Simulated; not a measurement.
The compound is CuRhO2 (space group R-3m, No. 166), taken as a calculation's input that goes back to an entry of the Crystallography Open Database (an earlier step may have relaxed or displaced it).

```cif
data_structure
_symmetry_space_group_name_H-M 'R-3m:H'
_symmetry_Int_Tables_number 166
_cell_length_a 3.1222
_cell_length_b 3.1222
_cell_length_c 17.1174
_cell_angle_alpha 90.000
_cell_angle_beta 90.000
_cell_angle_gamma 120.000
_cell_volume 144.51
loop_
_atom_site_label
_atom_site_type_symbol
_atom_site_symmetry_multiplicity
_atom_site_Wyckoff_symbol
_atom_site_fract_x
_atom_site_fract_y
_atom_site_fract_z
_atom_site_occupancy
Cu1 Cu 3 a 0.00000 0.00000 0.00000 1
Rh1 Rh 3 b 0.33333 0.66667 0.16667 1
O1 O 6 c 0.00000 0.00000 0.10787 1
```

Describe the stacking along c, with columns A (0, 0), B (1/3, 2/3), C (2/3, 1/3) of the hexagonal mesh.

Cu(A) – O(A) – Rh(B) – O(C) – Cu(C) – O(C) – Rh(A) – O(B) – Cu(B) – O(B) – Rh(C) – O(A) (twelve layers in 17.12 Å).

O layers alone: ACCBBA, a sequence in which some neighbouring layers lie directly above each other.

Rh: three octahedral sites; Cu: three linear sites in each hexagonal cell.

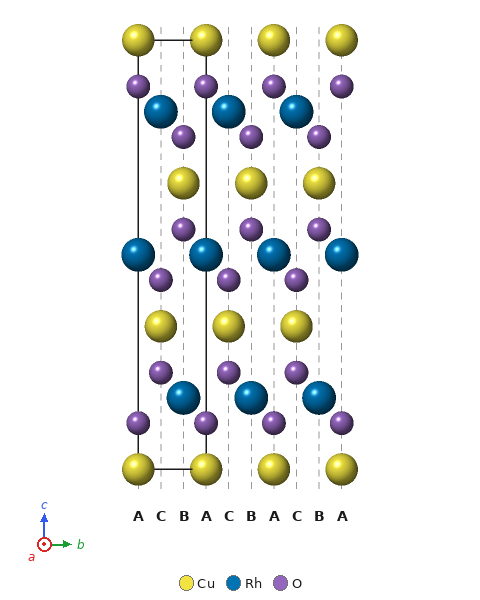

The picture looks along a close-packed row of the hexagonal mesh; c points upwards. The dashed lines mark the three columns A (0, 0), B (1/3, 2/3) and C (2/3, 1/3). The sequence starts with the first layer at or above the cell's origin.

The PBE single point behind this (4 atoms in its input) took 71 s of wall time on one thread of Intel Xeon Platinum 8559C (Emerald Rapids). Command: `dft run input.yaml --threads 1 --pin off --max-ram 2560MiB --backend cpu --events-out ev --progress --plain --runs-dir out`. The host was shared, and the program was a development build.
